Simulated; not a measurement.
System: antifluorite-type K₂S, space group Fm-3m (No. 225), 3 atoms in the primitive cell; cubic a = 7.414 Å. The screening parameter of a hybrid of HSE form with 25 % short-range exact exchange is varied; a larger ω cuts the exact exchange off at shorter range. Method: built-in PAW, no spin polarisation, no spin-orbit coupling, 3×3×3 k mesh, 420 eV cutoff, Fermi-Dirac smearing of 0.05 eV.

At ω = 0.3 Å⁻¹ the direct gap is 3.28 eV (Γ).

Question: How does this gap move from ω = 0.1 Å⁻¹ to ω = 0.6 Å⁻¹?

Answer: Γ falls by 0.93 eV.

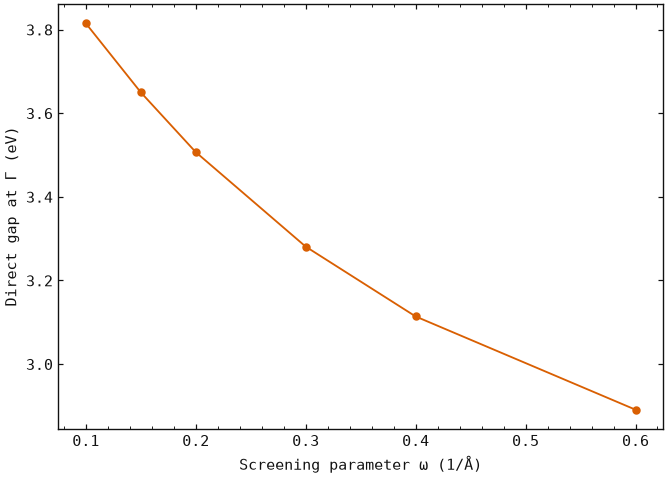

Direct gap at Γ.

| screening | Γ (eV) |
| --- | --- |
| ω = 0.1 Å⁻¹ | 3.82 |
| ω = 0.15 Å⁻¹ | 3.65 |
| ω = 0.2 Å⁻¹ | 3.51 |
| ω = 0.3 Å⁻¹ | 3.28 |
| ω = 0.4 Å⁻¹ | 3.11 |
| ω = 0.6 Å⁻¹ | 2.89 |

The smallest gap over all k points computed is 3.65, 3.49, 3.35, 3.12, 2.95 and 2.73 eV in turn; it lies up to 0.16 eV under the lowest value plotted. The k mesh is coarse, so the values aren't converged, least of all with exact exchange. The PAW data sets were made with another functional. The cell is a database's computed one. A mesh with an odd division misses points of the zone boundary, where a smaller gap can lie.

Time and hardware: 6 timed runs behind this (inputs of 3 atoms) needed 6.7 to 7.2 s of wall time each (median 6.9 s), on 2 threads of Arm Neoverse V2. Launch command: `dft run input.yaml --threads 2 --pin off --max-ram 5632MiB --backend cpu --events-out ev --progress --plain --runs-dir out`. The hosts were shared, so the times are rough. The program was a development build.
